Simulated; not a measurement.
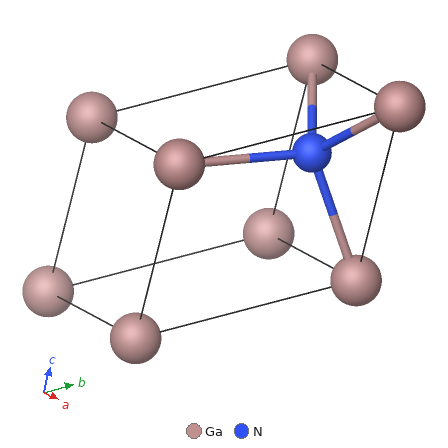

System: GaN, space group F-43m (No. 216). The picture shows the cell.

Starting cell:
```xyz
2
Lattice="0.0000 2.2742 2.2742 2.2742 0.0000 2.2742 2.2742 2.2742 0.0000" Properties=species:S:1:pos:R:3 pbc="T T T"
Ga    0.0000    0.0000    0.0000
N     3.4114    3.4114    3.4114
```

Displacement pattern for amplitude 1 (x, y, z for each atom, in the order of the cell):
| atom | x | y | z |
| --- | --- | --- | --- |
| Ga1 | 0.00 | −0.20 | 0.00 |
| N2 | 0.00 | 1.00 | 0.00 |

Computed with an electronic-structure code: a normal mode of the cell frozen into a crystal at growing amplitude, by plane-wave density functional theory with PAW datasets, free energies less that of the undisturbed cell, pressure positive in compression; scalar-relativistic. Level: PBE, no spin polarisation.

- wave cutoff: 420 eV
- k mesh: 10×10×10
- occupations: Gaussian
- smearing width: 0.05 eV
- k shift: (0, 0, 0) (mesh steps)
- start: relaxed

The points at mode amplitude −0.09, −0.03, 0.06 and 0.12 follow from computed ones by symmetry.

What does the calculation give for the energy change, force along the mode and pressure against mode amplitude? The mode amplitude takes the values −0.120, −0.090, −0.060, −0.030, 0.000, 0.015, 0.030, 0.045, 0.060, 0.075, 0.090, 0.105, 0.120 Å.

The energy rises on both sides of the starting structure, which is therefore the lowest of these points. The energy change is 117.3 meV/cell at mode amplitude −0.120 Å and 117.3 meV/cell at 0.120 Å; the lowest computed point is at mode amplitude 0.000 Å (0.0 meV/cell). The force along the mode falls from 1.93 eV/Å at mode amplitude −0.120 Å to −1.93 eV/Å at 0.120 Å, and changes sign near 0.000 Å. The pressure goes from 1.878 GPa at mode amplitude −0.120 Å to 1.878 GPa at 0.120 Å, not monotonically, with a low of 0.004 GPa at 0.000 Å. The harmonic force constant k (E = k x²/2 near the start) is 16.5 eV/Å².

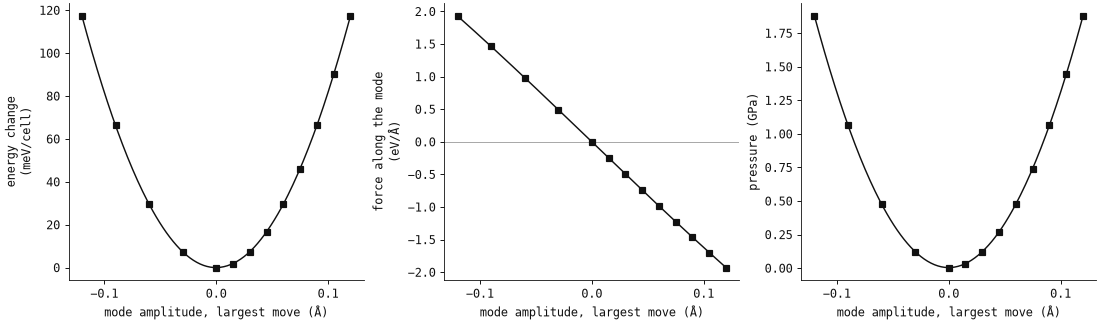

Run times: 9 of the runs behind this (PBE single point; inputs of 2 atoms) needed 0.84 to 3.3 s of wall time each (median 2.4 s), on 1 to 2 threads of Arm Neoverse V2 or Intel Xeon 6975P-C (Granite Rapids). Launch command of the longest: `dft run input.yaml --threads 2 --pin off --max-ram 5120MiB --backend cpu --events-out ev --progress --plain --runs-dir out`. The hosts were shared, so the times are rough. The program was a development build.
